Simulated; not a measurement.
Single-point calculation, with input and output: Al₂O₃

- system: Al₂O₃ (Cm, 5 atoms in the cell)
- method: DFT PBE+D3(BJ), scalar-relativistic, plane waves, PAW, no spin polarisation

The structure derives from a Materials Project entry. It belongs to a series of runs on one base structure; here: atom 3 (O) moved +0.067 A towards its neighbour atom 1 (Al) at 1.830 A. Figures and captions count atoms from 1; the log counts them from 0 in places.

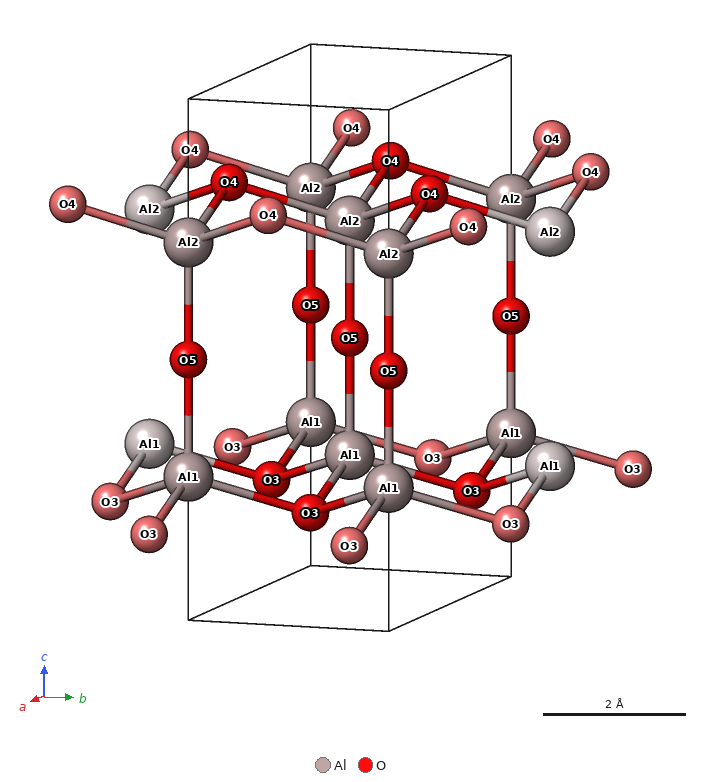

*The structure (ball-and-stick view of the cell 2 times as large as that of the calculation, set on its symmetry axes, seen slightly off an axis; neighbours outside the cell are drawn fainter; atoms are numbered from 1 in the order of the input).*

Near neighbours in the crystal (not all of them lie inside the picture): Al has 4 O at 1.67 to 1.85 Å; O has 3 Al at 1.76 to 1.85 Å; O has 2 Al at 1.67 Å.

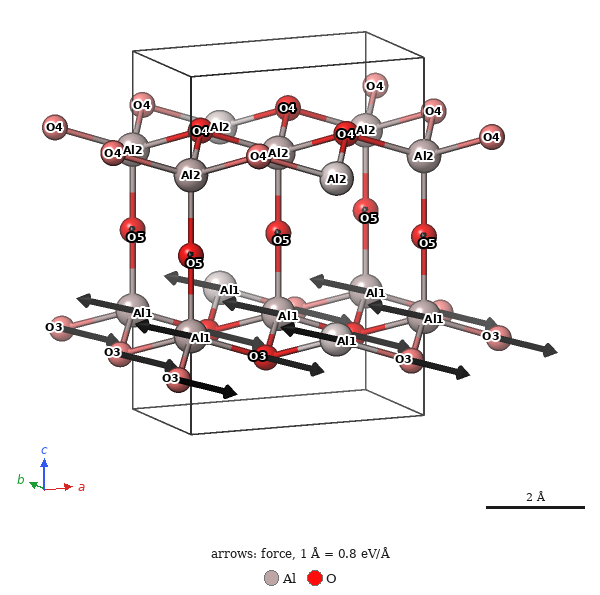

*Forces on the atoms as black arrows (ball-and-stick view of the cell 2 times as large as that of the calculation, set on its symmetry axes, seen slightly off an axis; neighbours outside the cell are drawn fainter; atoms are numbered from 1 in the order of the input); the smallest are left out.*

The largest act on O3 (1.10 eV/Å); Al1 (1.05 eV/Å). The geometry is not a stationary point of this energy.

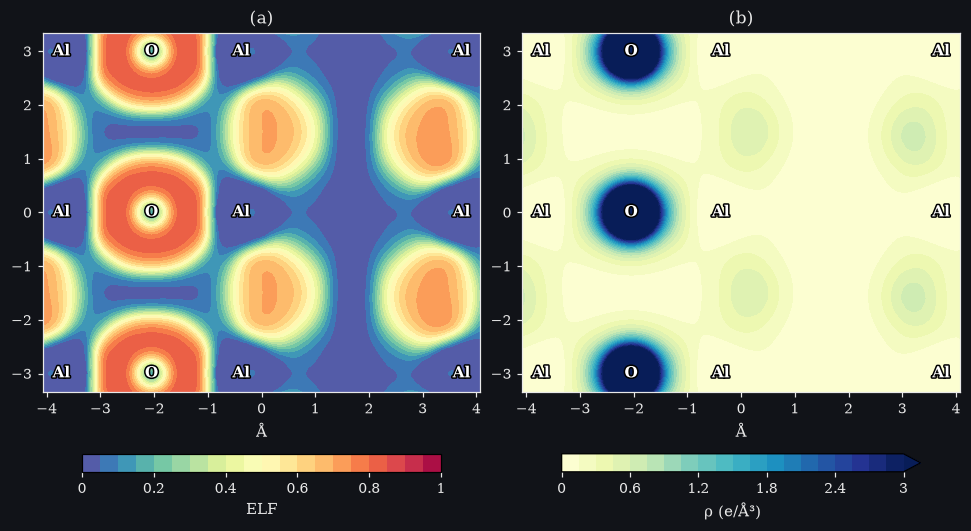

*(a) electron localisation function; (b) valence charge density (pseudo) on the (110) plane of the conventional cell.*

The section cuts through Al and O sites. Al–O (1.67 Å): the density is about 0.91 e/Å³ at the midpoint; the ELF is about 0.80 at the midpoint. Away from the nuclei the density in this plane falls to 0.01 e/Å³ at its lowest. The fields are those of the smooth PAW valence density.

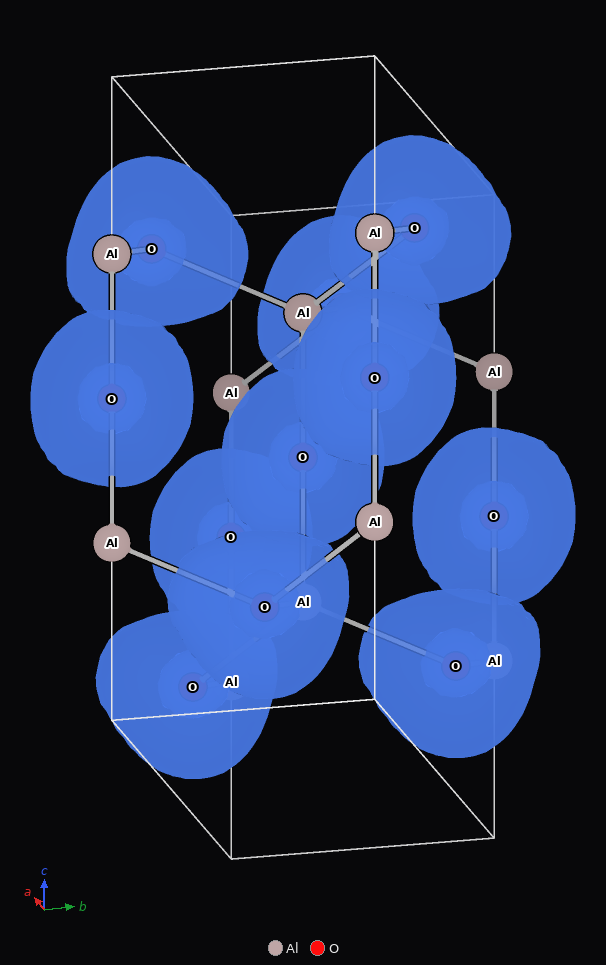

*Isosurface of the electron localisation function at 0.7 (blue), seen at an oblique angle. Core shells and regions of very low density are left out. Sticks mark near contacts. The outline is the cell set on symmetry axes.*

Along the contacts the grid gives the following. Al–O (1.67 Å): the ELF is about 0.80 at the midpoint. Al–O (1.76 Å): the ELF is about 0.85 at the midpoint.

The input that produced these results follows, with the program's output.

### Input file
```yaml
crystal:
  lattice:
    - [2.9963160491, 0.0, 0.0]
    - [-1.4981580246, 2.5948858163, 0.0]
    - [0.0, 0.0, 7.4489467441]
  atoms:
    - { symbol: Al, position: [0.0, 0.0, 0.2752945179] }
    - { symbol: Al, position: [0.0, 0.0, 0.7247054821] }
    - { symbol: O, position: [0.3211812053, 0.6423624105, 0.1982518809] }
    - { symbol: O, position: [0.6666666667, 0.3333333333, 0.8046630842] }
    - { symbol: O, position: [0.0, 0.0, 0.5] }
basis:
  ecutwfc: 420
kpoints:
  mp_grid: { grid: [12, 12, 4] }
hamiltonian:
  xc: pbe
  dispersion: d3bj
scf:
  occupations: { method: gaussian, width: 0.05 }
output:
  forces: true
  stress: true
  eigenvalues: true
  write_density: true
  write_potential: true
  elf: true
  volumetric_format: npy
```

Launched with:
```bash
dft run input.yaml --threads 1 --pin off --max-ram 2560MiB --backend cpu --events-out ev --progress --plain --runs-dir out
```

### What the program printed
```
Engine: dft, aarch64-unknown-linux-gnu
Pseudopotentials: kind: paw
Pseudopotential: Al, paw, valence charge 3, recommended cutoff 420 eV (normal), Al.paw
Pseudopotential: O, paw, valence charge 6, recommended cutoff 420 eV (normal), O.paw
Functional definition: PBE
  parameter kappa = 0.804
  parameter beta = 0.06672455060314922
  exchange = pbe_x(kappa = kappa, mu = beta*pi^2/3)
  correlation = pbe_c(beta = beta)
Crystal: 5 atoms, lattice volume = 57.916 Å³
Basis set: ecut = 420 eV, 1081 PW (Γ), exchange–correlation on 48×48×100 points (8 copies of the dense FFT grid, shifted against one another)
Bands: 17, of which v1, the nominal top of the filled ones, is band 12 counted from 1 (11 counted from 0)
Symmetry: 2 space group operations
Space group: Cm (ITA 8), of the structure as read, at distance tolerance 3.9e-5 Å
k-points: 164 of 576 (time reversal used)
Non-local potential: Al, projectors of the file, l = 0: 2, l = 1: 2, l = 2: 1
Non-local potential: O, projectors of the file, l = 0: 2, l = 1: 2, l = 2: 1
PAW form: soft (Blöchl's): semilocal exchange-correlation on the pseudo side does not see the compensation charge
PAW one-centre angular grid: Al, 110 points (default); XC on 64 Gauss nodes
PAW one-centre angular grid: O, 110 points (default); XC on 64 Gauss nodes
Initial density: superposition of atomic densities (neutral atoms: chi_scale 0, normalization atom), corrected by the library's trained network
Initial wavefunctions: pseudopotential atomic-orbital guess
Functional: x = pbe(κ = 0.804, μ = 0.2195149727645171), c = pbe(β = 0.06672455060314922)
SCF iter   1: F=—  HF=-2784.419082 eV  |F-HF|=—  |Δ(HF+E_count)|=         —  Δρ=2.00e-3  dr2=6.06e-3  ethr=1.77e-3  ⟨swp⟩=5.9  Hψ=16287  notcnv=0
preconditioner: auto → none  [insulator: Δε(μ)=2.485 eV  Ē_g=15.231 eV  σ=0.050 eV  W_gap=1.00  n_scr=4 (ndim 8)  ℏωp=23.9 eV  f_vac=0.022  D(μ)=0.00/eV (n_scr^D=0)  ε∞_Penn≈3.5]
SCF iter   2: F=—  HF=-2784.418690 eV  |F-HF|=—  |Δ(HF+E_count)|=   3.92e-4  Δρ=2.17e-3  dr2=1.99e-3  ethr=2.52e-5  ⟨swp⟩=2.7  Hψ=6445  notcnv=0  defer=161
SCF iter   3: F=—  HF=-2784.418481 eV  |F-HF|=—  |Δ(HF+E_count)|=   2.09e-4  Δρ=7.27e-4  dr2=2.31e-4  ethr=8.28e-6  ⟨swp⟩=2.3  Hψ=4073  notcnv=0  defer=161
SCF iter   4: F=—  HF=-2784.418576 eV  |F-HF|=—  |Δ(HF+E_count)|=   9.54e-5  Δρ=3.34e-4  dr2=3.27e-5  ethr=9.62e-7  ⟨swp⟩=2.2  Hψ=3583  notcnv=0  defer=161
SCF iter   5: F=—  HF=-2784.418232 eV  |F-HF|=—  |Δ(HF+E_count)|=   3.44e-4  Δρ=1.01e-4  dr2=2.78e-6  ethr=1.36e-7  ⟨swp⟩=2.0  Hψ=4264  notcnv=0  defer=161
SCF iter   6: F=—  HF=-2784.418233 eV  |F-HF|=—  |Δ(HF+E_count)|=   1.45e-6  Δρ=2.70e-5  dr2=1.71e-7  ethr=1.16e-8  ⟨swp⟩=2.0  Hψ=4094  notcnv=0  defer=161
SCF iter   7: F=-2784.418233 eV  HF=-2784.418233 eV  |F-HF|=5.94e-9  |Δ(HF+E_count)|=   2.16e-7  Δρ=4.32e-6  dr2=8.21e-9  ethr=4.17e-10  ⟨swp⟩=12.5  Hψ=20071  notcnv=0
SCF 1 converged in 7 iterations: F = -2784.418233 eV  dr2 = 8.21e-9
  greatest PAW one-centre occupation: 0.862 electrons in one spin orbital (limit 2), on the O atom at site 4 (counted from 0), in its partial waves of l = 0
SCF converged after 7 iterations
Free energy (F): -2784.418233 eV
Harris-Foulkes:  -2784.418233 eV  (|F-HF|=5.94e-9)
Internal energy: -2784.418233 eV  (E = F + TS)
E sigma→0 (E₀):  -2784.418233 eV
Fermi energy:    6.542678 eV
--- Per-component energies (eV) ---
  E_band       = -51.701794
  E_kinetic    = 584.162395
  E_local      = -1298.125174  (includes V_loc(G=0)·N_el)
  E_nonlocal   = 163.963403
  E_hartree    = 479.715700
  E_xc         = -303.781603
  E_vxc        = -344.119945  (∫ρ·V_xc dr)
  E_paw        = -1411.335519  (= ΣΔE_a)
  E_vpaw       = -117.022026  (= ΣTr[D̂ρ^β])
  E_aug_tail   = 0.007547  (compensation charges beyond the density's cutoff)
  E_ewald      = -998.157987
  E_disp       = -0.866995  (pairwise vdW)
  E_smearing   = -0.000000  (= −TS)
  E_closure    = 0.000000  (closes the sum)
  Σ components = -2784.418233   (vs F -2784.418233, Δ=0.00e0)
--- Forces (eV/Å), atoms counted from 1 ---
  atom   1  Al     0.00000000    -1.00673900     0.28092993
  atom   2  Al     0.00000000    -0.00048181    -0.07356755
  atom   3  O     -0.00000000     1.05391605    -0.32557639
  atom   4  O      0.00000000    -0.00741311     0.04473872
  atom   5  O      0.00000000    -0.03927980     0.07348997
  max |Σ_I F_I| component: 1.47e-5 eV/Å
--- Stress (GPa, compression-positive) ---
       -0.948093      -0.000000       0.000000
       -0.000000       2.621004      -1.886436
        0.000000      -1.886385       0.541359
  P = ⅓ Tr σ = 0.7381 GPa (7.381 kbar)
--- Band table (eV; the first three rows and the last of 164) ---
  k-point 0: bands = ["-14.4424", "-14.2199", "-11.5727", "-0.5593", "0.6765", "1.3493", "1.5562", "1.5593", "1.6016", "2.9681", "5.3457", "5.3581", "7.7263", "9.7892", "12.8337", "16.0448", "16.2676"]
  k-point 1: bands = ["-14.4149", "-14.2515", "-11.5664", "-0.7211", "1.0603", "1.3489", "1.5543", "1.5591", "1.6026", "2.6579", "5.3451", "5.3575", "8.0409", "9.4682", "13.1312", "15.0008", "17.4361"]
  k-point 2: bands = ["-14.3671", "-14.3035", "-11.5600", "-0.8422", "1.3472", "1.5531", "1.5595", "1.6040", "1.6245", "2.1357", "5.3450", "5.3573", "8.6735", "8.8343", "13.6200", "14.2751", "17.4089"]
  k-point 163: bands = ["-13.4982", "-13.4292", "-11.1178", "-1.5321", "-1.1413", "-0.1861", "0.0443", "1.1543", "1.6597", "2.3034", "3.7514", "4.2850", "11.6153", "12.2832", "12.4965", "14.9171", "15.9758"]
```

### Results in brief

| quantity | value |
| --- | --- |
| outcome | converged |
| space group (tolerance 0.01 Å) | Cm (8) |
| electrons treated | 24 |
| free energy | −2784.4182 eV |
| Fermi energy | 6.543 eV |
| gap on the k-point mesh | 2.37 eV |
| pressure | 0.74 GPa |
| largest force (length of the vector) | 1.103 eV/Å |
| hardware | 1 thread of Arm Neoverse V2, 24 GiB of memory available, shared host |
| wall time | 19 s |
| peak memory | 0.42 GiB |
